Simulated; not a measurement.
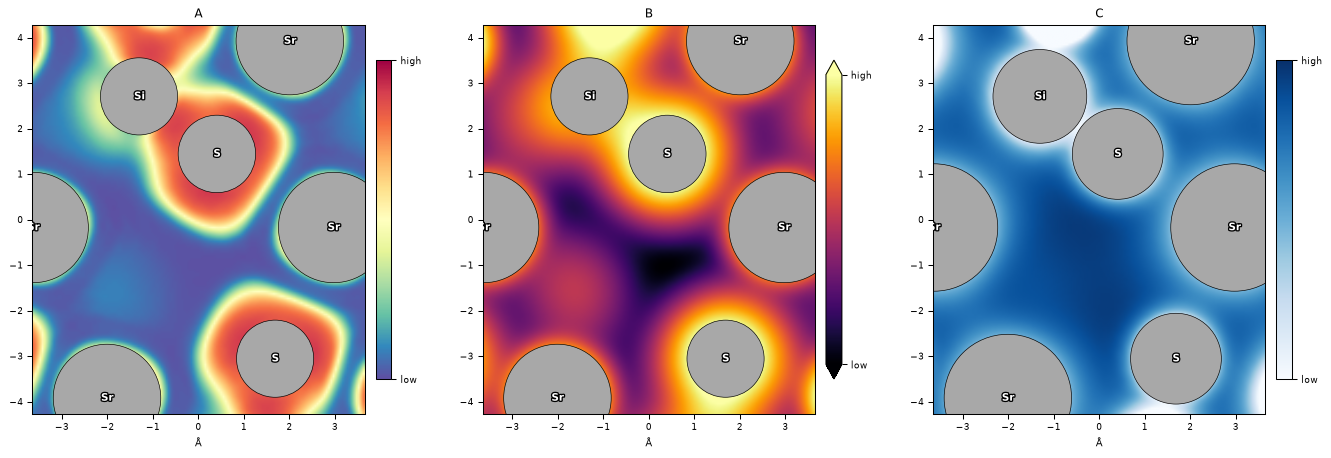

Sr$_{2}$SiS$_{4}$: 3 fields on the (010) plane of the conventional cell, with unlabelled colour scales. Grey discs cover the atomic cores.

Space group P2₁/m; a structure from a database of computed crystals, not necessarily the ambient phase; started from the database structure prototype, which need not be the ambient phase.

Computed with an electronic-structure code, DFT, PBE0, plane waves, PAW.

### The panels show electron localisation function, electrostatic potential energy of an electron and valence pseudo-density in some order. Assign them.

Panel A: electron localisation function. Panel B: valence pseudo-density. Panel C: electrostatic potential energy of an electron (low next to the atoms, rising into the space between them). From the grid: Sr–S (2.95 Å): ρ at the midpoint is about 0.19 e/Å³; the ELF peaks at about 0.90 in the valence shell of S, 0.9 Å from its nucleus, and drops to about 0.10 between the two atoms (a largely ionic contact).

Run time: the PBE0 single point behind this (14 atoms in its input) took 42 s of wall time on one NVIDIA H100 GPU, with 2 threads of AMD EPYC 7R13 (Zen 3). The host was shared, and the program was a development build.
